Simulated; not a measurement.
# Calculations on SrTl

## 1. Vibrations

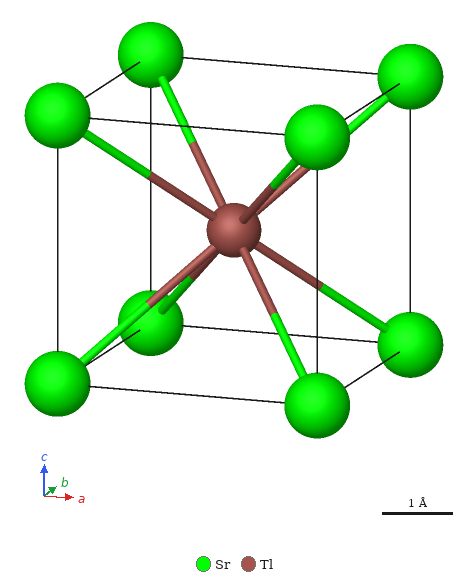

Normal modes of solid SrTl, at the zone centre. A ball-and-stick model of the cell of the calculation, seen slightly off an axis.

Level of theory: DFT LDA, scalar-relativistic, plane waves, PAW. Set-up: plane-wave cutoff 420 eV; k-point mesh 10 × 10 × 10; occupations fermi dirac; smearing width 0.15 eV; no spin polarisation.

The frequencies depend somewhat on the k-mesh and the smearing.

Give the spectrum at this point.

Answer. The calculation's cell holds 2 atoms, so there are 3 optical modes, in 1 level. The optical modes span T₁u. No level is unstable.

```
level  symmetry  frequency (cm⁻¹)         activity
    1       T₁u                95  infrared-active
```

In this calculation the crystal has no gap, so free carriers would screen its infrared response.

The modes drawn as arrows (one member of each degenerate set):

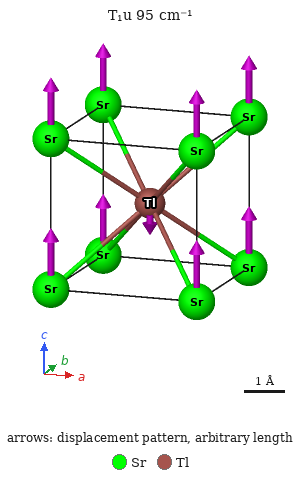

## 2. Vibrations

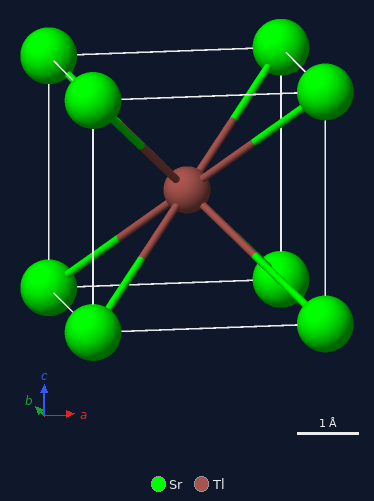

Normal modes of solid SrTl at 0.98 times its rest volume, space group Pm-3m (No. 221), at the zone centre. The picture is a ball-and-stick view of the cell of the calculation, seen slightly off an axis.

Level of theory: DFT LDA, scalar-relativistic, plane waves, PAW. (plane-wave cutoff 420 eV; k-point mesh 10 × 10 × 10; occupations fermi dirac; smearing width 0.15 eV; no spin polarisation)

The frequencies depend somewhat on the k-mesh and the smearing.

**Give the spectrum at this point.**

The calculation's cell holds 2 atoms, so there are 3 optical modes, in 1 level. The optical modes span T₁u. No level is unstable.

| level | symmetry | frequency (cm⁻¹) | activity |
| --- | --- | --- | --- |
| 1 | T₁u | 99 | infrared-active |

In this calculation the crystal has no gap, so free carriers would screen its infrared response.

The displacement patterns (one member of each degenerate set):

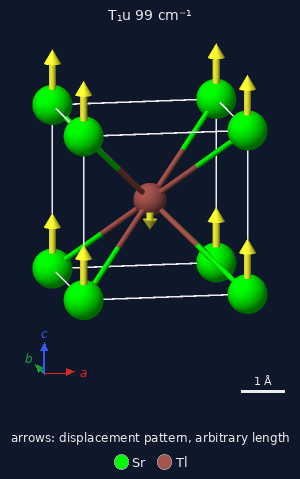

## 3. One mode

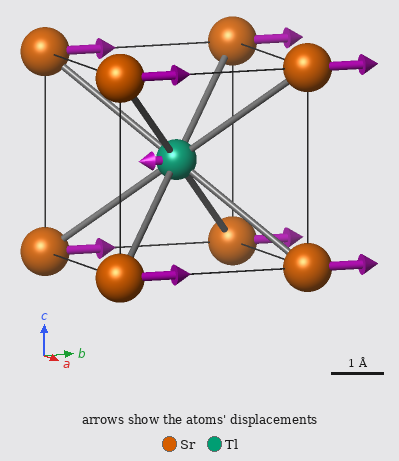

One vibrational mode of a crystal of SrTl relaxed at 2 GPa at the zone centre. The purple arrows give the relative displacements of the atoms. Style: ball-and-stick. Shown: the cell of the calculation, slightly off an axis.

Level of theory: DFT LDA, scalar-relativistic, plane waves, PAW.

The input:
```yaml
crystal:
  lattice:
    - [3.8868010623, 0.0, 0.0]
    - [0.0, 3.8868010623, 0.0]
    - [0.0, 0.0, 3.8868010623]
  atoms:
    - { symbol: Sr, position: [0.0, 0.0, 0.0] }
    - { symbol: Tl, position: [0.5, 0.5, 0.5] }
basis:
  ecutwfc: 420
kpoints:
  mp_grid: { grid: [12, 12, 12] }
hamiltonian:
  xc: lda
scf:
  occupations: { method: fermi_dirac, width: 0.15 }
output:
  eigenvalues: true
phonons:
  method: dfpt
  eigenvectors: true
```

Command:
```bash
dft run input.yaml --threads 1 --pin off --max-ram 3072MiB --backend cpu --events-out ev --progress --plain --runs-dir out
```

The frequencies depend somewhat on the k-mesh and the smearing.

Describe the mode and give its frequency.

Answer. This is the T₁u mode (triply degenerate; one member of the set is drawn) at 3.20 THz, the only optical level, infrared-active by symmetry. The Sr sublattice moves against the Tl sublattice, along b; the kinetic energy is shared as Sr 70 %, Tl 30 %. In this calculation the crystal has no gap, so free carriers would screen its infrared response.

## 4. One mode

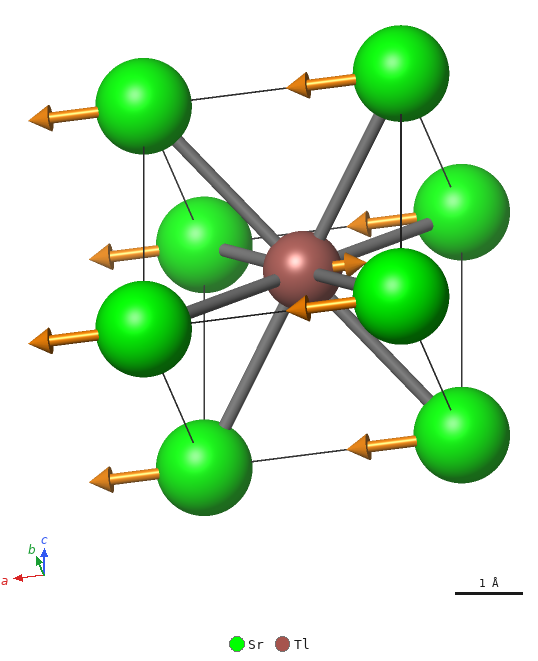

One vibrational mode of a crystal of SrTl at 1.02 times its rest volume at the zone centre. The orange arrows are the displacements of the atoms (eigenvector over the root of the mass), of arbitrary overall length and sign. Style: ball-and-stick. Shown: the cell of the calculation, from a free direction.

These are results of DFT LDA, scalar-relativistic, plane waves, PAW, not measurements.

Input
```yaml
crystal:
  lattice:
    - [3.9815335575, 0.0, 0.0]
    - [0.0, 3.9815335575, 0.0]
    - [0.0, 0.0, 3.9815335575]
  atoms:
    - { symbol: Sr, position: [0.0, 0.0, 0.0] }
    - { symbol: Tl, position: [0.5, 0.5, 0.5] }
basis:
  ecutwfc: 420
kpoints:
  mp_grid: { grid: [10, 10, 10] }
hamiltonian:
  xc: lda
scf:
  occupations: { method: fermi_dirac, width: 0.15 }
output:
  eigenvalues: true
phonons:
  method: dfpt
  eigenvectors: true
```

Launched with:
```bash
dft run input.yaml --threads 1 --pin off --max-ram 3072MiB --backend cpu --events-out ev --progress --plain --runs-dir out
```

The frequencies depend somewhat on the k-mesh and the smearing.

Describe the mode and give its frequency.

Answer. This is the T₁u mode (triply degenerate; one member of the set is drawn) at 92 cm⁻¹, the only optical level, infrared-active by symmetry. The Sr sublattice moves against the Tl sublattice, along a; the kinetic energy is shared as Sr 70 %, Tl 30 %. In this calculation the crystal has no gap, so free carriers would screen its infrared response.

Timing: 4 timed runs behind this (LDA phonon) needed 35 to 48 s of wall time each, on one thread of Arm Neoverse V1. The hosts were shared with other jobs. The program was a development build.
